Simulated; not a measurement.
# Geometry relaxation of W (part 1 of 3)

- system: W (slab, 16 atoms in the cell)
- method: DFT PBE+D3(BJ), scalar-relativistic, plane waves, PAW, no spin polarisation

The structure derives from an entry of the Crystallography Open Database. The input holds or restrains some coordinates. It belongs to a series of runs on one base structure; here: clean slab, lower planes held. Figures and captions count atoms from 1; the log counts them from 0 in places.

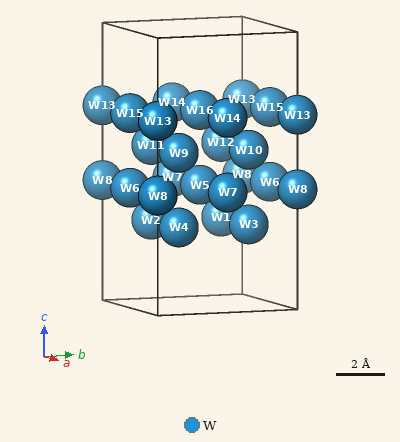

The input geometry (spheres-only view of the cell of the calculation, with the vacuum cut short, seen slightly off an axis; atoms are numbered from 1 in the order of the input). An atom can appear more than once, as a periodic image.

Key numbers:

```json
{"quantity": "outcome", "value": "converged under the restraints of the input"}
{"quantity": "electrons treated", "value": "224"}
{"quantity": "free energy", "value": "−166143.2098 eV"}
{"quantity": "work function, top face", "value": "4.02 eV"}
{"quantity": "work function, bottom face", "value": "4.16 eV"}
{"quantity": "Fermi energy", "value": "4.120 eV"}
{"quantity": "gap on the k-point mesh", "value": "none (metallic)"}
{"quantity": "final volume", "value": "828.04 Å³"}
{"quantity": "work function (upper face)", "value": "4.02 eV"}
{"quantity": "largest force (length of the vector) at the end, held atoms and coordinates included", "value": "1.845 eV/Å"}
{"quantity": "hardware", "value": "8 threads of Intel Xeon @ 2.50GHz (Skylake/Cascade Lake), 189 GiB of memory available, shared host"}
{"quantity": "wall time", "value": "61 s (CPU time 6.6 min)"}
{"quantity": "peak memory", "value": "1.7 GiB"}
```

The program warns: the exchange-correlation potential is rough where the density is thin. Spin–orbit coupling is left out, which matters for W.

Input:
```yaml
crystal:
  lattice:
    - [6.3187499359, 0.0, 0.0]
    - [0.0, 6.3187499359, 0.0]
    - [0.0, 0.0, 20.739062452]
  atoms:
    - { symbol: W, position: [0.25, 0.75, 0.3857454993] }
    - { symbol: W, position: [0.25, 0.25, 0.3857454993] }
    - { symbol: W, position: [0.75, 0.75, 0.3857454993] }
    - { symbol: W, position: [0.75, 0.25, 0.3857454993] }
    - { symbol: W, position: [0.5, 0.5, 0.4619151664] }
    - { symbol: W, position: [0.5, 0.0, 0.4619151664] }
    - { symbol: W, position: [0.0, 0.5, 0.4619151664] }
    - { symbol: W, position: [0.0, 0.0, 0.4619151664] }
    - { symbol: W, position: [0.75, 0.25, 0.5380848336] }
    - { symbol: W, position: [0.75, 0.75, 0.5380848336] }
    - { symbol: W, position: [0.25, 0.25, 0.5380848336] }
    - { symbol: W, position: [0.25, 0.75, 0.5380848336] }
    - { symbol: W, position: [0.0, 0.0, 0.6142545007] }
    - { symbol: W, position: [0.0, 0.5, 0.6142545007] }
    - { symbol: W, position: [0.5, 0.0, 0.6142545007] }
    - { symbol: W, position: [0.5, 0.5, 0.6142545007] }
basis:
  ecutwfc: 420
kpoints:
  mp_grid: { grid: [3, 3, 1] }
hamiltonian:
  xc: pbe
  dispersion: d3bj
scf:
  occupations: { method: gaussian, width: 0.1 }
output:
  forces: true
  eigenvalues: true
  write_density: true
  write_potential: true
  elf: true
  volumetric_format: npy
relax:
  adjacent_minimum: "off"
  f_tol: 0.03
  max_steps: 70
  constraints: [{ sites: [0, 1, 2, 3, 4, 5, 6, 7] }]
efield:
  axis: 3
  dipole_correction: true
  ramp_width: 0.04
```

Launch command:
```bash
dft run input.yaml --threads 8 --pin off --max-ram 20480MiB --backend cpu --events-out ev --progress --plain --runs-dir out
```

What the program printed:
```
Engine: dft, x86_64-unknown-linux-gnu
Pseudopotentials: kind: paw
Pseudopotential: W, paw, valence charge 14, recommended cutoff 420 eV (normal), W.paw
Functional definition: PBE
  parameter kappa = 0.804
  parameter beta = 0.06672455060314922
  exchange = pbe_x(kappa = kappa, mu = beta*pi^2/3)
  correlation = pbe_c(beta = beta)
Crystal: 16 atoms, lattice volume = 828.040 Å³
Basis set: ecut = 420 eV, 16217 PW (Γ), exchange–correlation on 90×90×288 points (8 copies of the dense FFT grid, shifted against one another)
Bands: 135, of which v1, the nominal top of the filled ones, is band 112 counted from 1 (111 counted from 0)
Symmetry: 32 space group operations
k-points: 3 of 9
Non-local potential: W, projectors of the file, l = 0: 3, l = 1: 2, l = 2: 2, l = 3: 1
PAW form: soft (Blöchl's): semilocal exchange-correlation on the pseudo side does not see the compensation charge
PAW one-centre angular grid: W, 590 points (default); XC on 64 Gauss nodes
Initial density: superposition of atomic densities (neutral atoms: chi_scale 0, normalization atom), corrected by the library's trained network
Initial wavefunctions: pseudopotential atomic-orbital guess
Functional: x = pbe(κ = 0.804, μ = 0.2195149727645171), c = pbe(β = 0.06672455060314922)
SCF iter   1: F=—  HF=-166142.737403 eV  |F-HF|=—  |Δ(HF+E_count)|=         —  Δρ=5.86e-3  dr2=9.97e-1  ethr=1.77e-3  p=0.000 e·Å  D=3.73e-14 V/Å  ΔV_dip=-0.00 eV  dr2_dipole=2.20e-10  V_vac-E_F(+/−)=4.43/4.43 eV  ⟨swp⟩=10.3  Hψ=2063  notcnv=0
efield: sawtooth ramp at fractional position 0.9800 (placed from the atoms, in the widest stretch of the axis that holds none; the zero of the levels goes with the place), width 0.0400; the density the first Hamiltonian is built on has a dipole p = 0.000 e·Å; the dipole correction subtracts the counter field D = 3.73e-14 V/Å, which shifts the + side's vacuum level by -0.00 eV against the − side's; the planar-averaged density in the ramp window peaks in size at 3.5e-5 e/Å³
preconditioner: auto → LDOS  [metal: Δε(μ)=0.109 eV  Ē_g=4.011 eV  σ=0.100 eV  W_gap=0.50  n_scr=138 (ndim 8)  ℏωp=12.6 eV  f_vac=0.580  D(μ)=6.99/eV (n_scr^D=28)  β→1.0]
SCF iter   2: F=—  HF=-166142.666660 eV  |F-HF|=—  |Δ(HF+E_count)|=   7.07e-2  Δρ=3.30e-3  dr2=6.23e-1  ethr=4.45e-4  p=0.000 e·Å  D=7.57e-6 V/Å  ΔV_dip=-0.00 eV  dr2_dipole=9.69e-8  V_vac-E_F(+/−)=4.17/4.17 eV  ⟨swp⟩=3.3  Hψ=679  notcnv=0  defer=35
SCF iter   3: F=—  HF=-166142.612612 eV  |F-HF|=—  |Δ(HF+E_count)|=   5.40e-2  Δρ=7.87e-4  dr2=4.55e-2  ethr=2.78e-4  p=0.000 e·Å  D=1.25e-5 V/Å  ΔV_dip=-0.00 eV  dr2_dipole=1.92e-12  V_vac-E_F(+/−)=4.24/4.24 eV  ⟨swp⟩=2.0  Hψ=541  notcnv=0  defer=35
SCF iter   4: F=—  HF=-166142.611541 eV  |F-HF|=—  |Δ(HF+E_count)|=   1.07e-3  Δρ=5.21e-4  dr2=6.86e-3  ethr=2.03e-5  p=0.000 e·Å  D=1.79e-6 V/Å  ΔV_dip=-0.00 eV  dr2_dipole=3.59e-7  V_vac-E_F(+/−)=4.19/4.19 eV  ⟨swp⟩=2.3  Hψ=516  notcnv=0  defer=35
SCF iter   5: F=—  HF=-166142.611313 eV  |F-HF|=—  |Δ(HF+E_count)|=   2.28e-4  Δρ=2.35e-4  dr2=1.61e-3  ethr=3.06e-6  p=0.000 e·Å  D=4.16e-6 V/Å  ΔV_dip=-0.00 eV  dr2_dipole=7.24e-9  V_vac-E_F(+/−)=4.16/4.16 eV  ⟨swp⟩=2.3  Hψ=539  notcnv=0  defer=31
SCF iter   6: F=—  HF=-166142.611271 eV  |F-HF|=—  |Δ(HF+E_count)|=   4.20e-5  Δρ=7.74e-5  dr2=1.57e-4  ethr=7.18e-7  p=0.000 e·Å  D=3.39e-6 V/Å  ΔV_dip=-0.00 eV  dr2_dipole=1.00e-9  V_vac-E_F(+/−)=4.15/4.15 eV  ⟨swp⟩=2.0  Hψ=489  notcnv=0  defer=31
SCF iter   7: F=—  HF=-166142.611292 eV  |F-HF|=—  |Δ(HF+E_count)|=   2.06e-5  Δρ=3.31e-5  dr2=3.37e-5  ethr=7.03e-8  p=0.000 e·Å  D=1.29e-6 V/Å  ΔV_dip=-0.00 eV  dr2_dipole=3.73e-9  V_vac-E_F(+/−)=4.14/4.14 eV  ⟨swp⟩=2.0  Hψ=471  notcnv=0  defer=31
SCF iter   8: F=-166142.611293 eV  HF=-166142.611294 eV  |F-HF|=4.00e-7  |Δ(HF+E_count)|=   1.87e-6  Δρ=6.85e-6  dr2=9.56e-7  ethr=1.00e-8  p=0.000 e·Å  D=1.41e-6 V/Å  ΔV_dip=-0.00 eV  dr2_dipole=3.40e-9  V_vac-E_F(+/−)=4.14/4.14 eV  ⟨swp⟩=30.0  Hψ=4639  notcnv=0
SCF 1 converged in 8 iterations: F = -166142.611293 eV  dr2 = 9.56e-7
  greatest PAW one-centre occupation: 1.000 electrons in one spin orbital (limit 2), on the W atom at site 7 (counted from 0), in its partial waves of l = 0
relax step   1: F+E_penalty+E_count = -166142.61129325 eV  Δ(F+E_penalty+E_count) = +0.000e0 eV  max|allowed force component| = 2.055e0 eV/Å  Δτ_max = 0.0000 Å  (8 SCF iters, dr2 threshold 2.25e-5 eV, accepted)
Initial density: handed on by an earlier stage of this run
Initial wavefunctions: those handed on with the density
SCF iter   1: F=—  HF=-166142.593320 eV  |F-HF|=—  |Δ(HF+E_count)|=         —  Δρ=1.45e-2  dr2=9.98e0  ethr=3.10e-3  p=0.000 e·Å  D=4.05e-6 V/Å  ΔV_dip=-0.00 eV  dr2_dipole=2.26e0  V_vac-E_F(+/−)=4.26/4.26 eV  ⟨swp⟩=7.3  Hψ=1051  notcnv=0  defer=16
efield: sawtooth ramp at fractional position 0.9800 (handed on by an earlier solve), width 0.0400; the density the first Hamiltonian is built on has a dipole p = 0.000 e·Å; the dipole correction subtracts the counter field D = 4.05e-6 V/Å, which shifts the + side's vacuum level by -0.00 eV against the − side's; the planar-averaged density in the ramp window peaks in size at 4.2e-6 e/Å³
preconditioner: auto → LDOS  [metal: Δε(μ)=0.014 eV  Ē_g=4.202 eV  σ=0.100 eV  W_gap=0.08  n_scr=138 (ndim 8)  ℏωp=12.6 eV  f_vac=0.591  D(μ)=29.92/eV (n_scr^D=252)  β→1.0]
SCF iter   2: F=—  HF=-166142.348558 eV  |F-HF|=—  |Δ(HF+E_count)|=   2.45e-1  Δρ=6.31e-3  dr2=1.27e0  ethr=3.10e-3  p=0.058 e·Å  D=1.26e-2 V/Å  ΔV_dip=-0.26 eV  dr2_dipole=3.47e-2  V_vac-E_F(+/−)=3.90/4.16 eV  ⟨swp⟩=2.0  Hψ=607  notcnv=0  defer=41
SCF iter   3: F=—  HF=-166142.237684 eV  |F-HF|=—  |Δ(HF+E_count)|=   1.11e-1  Δρ=2.06e-3  dr2=1.07e-1  ethr=5.69e-4  p=0.029 e·Å  D=6.44e-3 V/Å  ΔV_dip=-0.13 eV  dr2_dipole=7.83e-3  V_vac-E_F(+/−)=4.06/4.20 eV  ⟨swp⟩=2.7  Hψ=535  notcnv=0  defer=43
SCF iter   4: F=—  HF=-166142.223584 eV  |F-HF|=—  |Δ(HF+E_count)|=   1.41e-2  Δρ=4.90e-4  dr2=3.17e-3  ethr=4.77e-5  p=0.036 e·Å  D=7.84e-3 V/Å  ΔV_dip=-0.16 eV  dr2_dipole=2.08e-7  V_vac-E_F(+/−)=4.04/4.20 eV  ⟨swp⟩=3.0  Hψ=632  notcnv=0  defer=44
SCF iter   5: F=—  HF=-166142.224061 eV  |F-HF|=—  |Δ(HF+E_count)|=   4.76e-4  Δρ=1.54e-4  dr2=3.66e-4  ethr=1.42e-6  p=0.036 e·Å  D=7.88e-3 V/Å  ΔV_dip=-0.16 eV  dr2_dipole=2.06e-5  V_vac-E_F(+/−)=4.04/4.20 eV  ⟨swp⟩=3.0  Hψ=739  notcnv=0  defer=44
SCF iter   6: F=-166142.224134 eV  HF=-166142.224141 eV  |F-HF|=7.58e-6  |Δ(HF+E_count)|=   8.06e-5  Δρ=4.67e-5  dr2=3.66e-5  ethr=4.46e-8  p=0.036 e·Å  D=7.80e-3 V/Å  ΔV_dip=-0.16 eV  dr2_dipole=3.24e-6  V_vac-E_F(+/−)=4.04/4.20 eV  ⟨swp⟩=50.7  Hψ=5133  notcnv=0
SCF 2 converged in 6 iterations: F = -166142.224134 eV  dr2 = 3.66e-5
  greatest PAW one-centre occupation: 1.000 electrons in one spin orbital (limit 2), on the W atom at site 3 (counted from 0), in its partial waves of l = 0
relax step   2: F+E_penalty+E_count = -166142.22413357 eV  Δ(F+E_penalty+E_count) = +3.872e-1 eV  max|allowed force component| = 2.643e0 eV/Å  Δτ_max = 0.1947 Å  (6 SCF iters, dr2 threshold 1.00e-4 eV, rejected (line search))
iter 1 solved again at ethr=2.98e-4 eV; its pass at ethr=3.10e-3 eV (dr2=6.67e-1 eV) is discarded
SCF iter   1: F=—  HF=-166143.267923 eV  |F-HF|=—  |Δ(HF+E_count)|=         —  Δρ=7.14e-3  dr2=6.69e-1  ethr=2.98e-4  p=0.036 e·Å  D=7.79e-3 V/Å  ΔV_dip=-0.16 eV  dr2_dipole=6.94e-2  V_vac-E_F(+/−)=4.00/4.16 eV  ⟨swp⟩=2.0  Hψ=1482  notcnv=0  defer=28
efield: sawtooth ramp at fractional position 0.9800 (handed on by an earlier solve), width 0.0400; the density the first Hamiltonian is built on has a dipole p = 0.036 e·Å; the dipole correction subtracts the counter field D = 7.79e-3 V/Å, which shifts the + side's vacuum level by -0.16 eV against the − side's; the planar-averaged density in the ramp window peaks in size at 1.1e-6 e/Å³
preconditioner: auto → LDOS  [insulator: Δε(μ)=0.101 eV  Ē_g=4.052 eV  σ=0.100 eV  W_gap=0.53  n_scr=138 (ndim 8)  ℏωp=12.6 eV  f_vac=0.584  D(μ)=12.87/eV (n_scr^D=74)  ε∞_Penn≈10.7  β→1.0]
SCF iter   2: F=—  HF=-166143.247557 eV  |F-HF|=—  |Δ(HF+E_count)|=   2.04e-2  Δρ=2.99e-3  dr2=2.07e-1  ethr=2.98e-4  p=0.017 e·Å  D=3.74e-3 V/Å  ΔV_dip=-0.08 eV  dr2_dipole=4.61e-3  V_vac-E_F(+/−)=4.10/4.18 eV  ⟨swp⟩=2.3  Hψ=621  notcnv=0  defer=28
SCF iter   3: F=—  HF=-166143.210265 eV  |F-HF|=—  |Δ(HF+E_count)|=   3.73e-2  Δρ=1.11e-3  dr2=3.55e-2  ethr=9.25e-5  p=0.036 e·Å  D=7.86e-3 V/Å  ΔV_dip=-0.16 eV  dr2_dipole=5.60e-4  V_vac-E_F(+/−)=4.01/4.17 eV  ⟨swp⟩=2.7  Hψ=673  notcnv=0  defer=28
SCF iter   4: F=—  HF=-166143.205049 eV  |F-HF|=—  |Δ(HF+E_count)|=   5.22e-3  Δρ=2.59e-4  dr2=2.27e-3  ethr=1.59e-5  p=0.033 e·Å  D=7.18e-3 V/Å  ΔV_dip=-0.15 eV  dr2_dipole=1.15e-6  V_vac-E_F(+/−)=4.02/4.17 eV  ⟨swp⟩=2.7  Hψ=595  notcnv=0  defer=33
SCF iter   5: F=—  HF=-166143.204921 eV  |F-HF|=—  |Δ(HF+E_count)|=   1.28e-4  Δρ=8.82e-5  dr2=1.72e-4  ethr=1.01e-6  p=0.032 e·Å  D=6.98e-3 V/Å  ΔV_dip=-0.14 eV  dr2_dipole=1.10e-5  V_vac-E_F(+/−)=4.02/4.16 eV  ⟨swp⟩=2.7  Hψ=535  notcnv=0  defer=33
SCF iter   6: F=—  HF=-166143.204930 eV  |F-HF|=—  |Δ(HF+E_count)|=   9.76e-6  Δρ=3.94e-5  dr2=2.56e-5  ethr=7.68e-8  p=0.032 e·Å  D=6.98e-3 V/Å  ΔV_dip=-0.14 eV  dr2_dipole=1.57e-7  V_vac-E_F(+/−)=4.02/4.16 eV  ⟨swp⟩=2.7  Hψ=622  notcnv=0  defer=33
SCF iter   7: F=—  HF=-166143.205055 eV  |F-HF|=—  |Δ(HF+E_count)|=   1.24e-4  Δρ=1.47e-5  dr2=3.01e-6  ethr=1.14e-8  p=0.032 e·Å  D=6.96e-3 V/Å  ΔV_dip=-0.14 eV  dr2_dipole=3.74e-8  V_vac-E_F(+/−)=4.02/4.16 eV  ⟨swp⟩=2.7  Hψ=552  notcnv=0  defer=38
SCF iter   8: F=—  HF=-166143.205057 eV  |F-HF|=—  |Δ(HF+E_count)|=   2.14e-6  Δρ=4.08e-6  dr2=3.62e-7  ethr=1.35e-9  p=0.032 e·Å  D=6.95e-3 V/Å  ΔV_dip=-0.14 eV  dr2_dipole=7.49e-9  V_vac-E_F(+/−)=4.02/4.16 eV  ⟨swp⟩=2.3  Hψ=549  notcnv=0  defer=38
SCF iter   9: F=-166143.205057 eV  HF=-166143.205057 eV  |F-HF|=5.84e-8  |Δ(HF+E_count)|=   2.39e-7  Δρ=1.43e-6  dr2=7.98e-8  ethr=4.46e-11  p=0.032 e·Å  D=6.95e-3 V/Å  ΔV_dip=-0.14 eV  dr2_dipole=8.21e-10  V_vac-E_F(+/−)=4.02/4.16 eV  ⟨swp⟩=24.7  Hψ=3824  notcnv=0
the search or the solves at the SCF's close seem to have found levels that the self-consistency loop had missed (the run counts 1). By its estimate they hold under 1e-12 electrons; where the run keeps them, the occupations were computed again with them
SCF 3 converged in 9 iterations: F = -166143.205057 eV  dr2 = 7.98e-8
relax step   3: F+E_penalty+E_count = -166143.20505687 eV  Δ(F+E_penalty+E_count) = -5.938e-1 eV  max|allowed force component| = 1.625e-1 eV/Å  Δτ_max = 0.0948 Å  (9 SCF iters, accepted)
```
